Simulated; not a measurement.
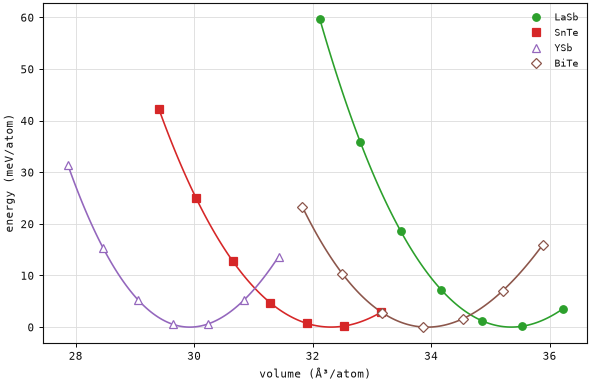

Caption: Energy against volume, with one curve for each compound, for BiTe, LaSb, SnTe and YSb (all in space group Fm-3m (No. 225)).

Settings that differ: LaSb: k mesh 7×7×7; SnTe: k mesh 7×7×7; YSb: k mesh 8×8×8; BiTe: k mesh 7×7×7.

The fitted equilibrium volumes, smallest first, are YSb 29.925, SnTe 32.310, BiTe 33.934, LaSb 35.354 Å³/atom. The fitted bulk moduli, smallest first, are SnTe 43.7, BiTe 50.6, LaSb 55.2, YSb 63.2 GPa.

Method: all-electron LAPW DFT, no spin polarisation; energies at scaled volumes of the given cell, shape and fractions fixed, counted from the fit's minimum, third-order Birch-Murnaghan fit. Level: r2SCAN.

- occupations: Fermi–Dirac
- smearing width: 0.05 eV
- potentials: all electron LAPW, scalar relativistic

Caveats: spin-orbit coupling left out, heavy elements (BiTe).

Timing: 4 timed runs behind this (r2SCAN equation of state; inputs of 2 atoms) took 67 to 95 s of wall time each, on 1 to 2 threads of various AMD EPYC and Arm Neoverse processors. The hosts were shared, so the times are rough. The program was a development build.
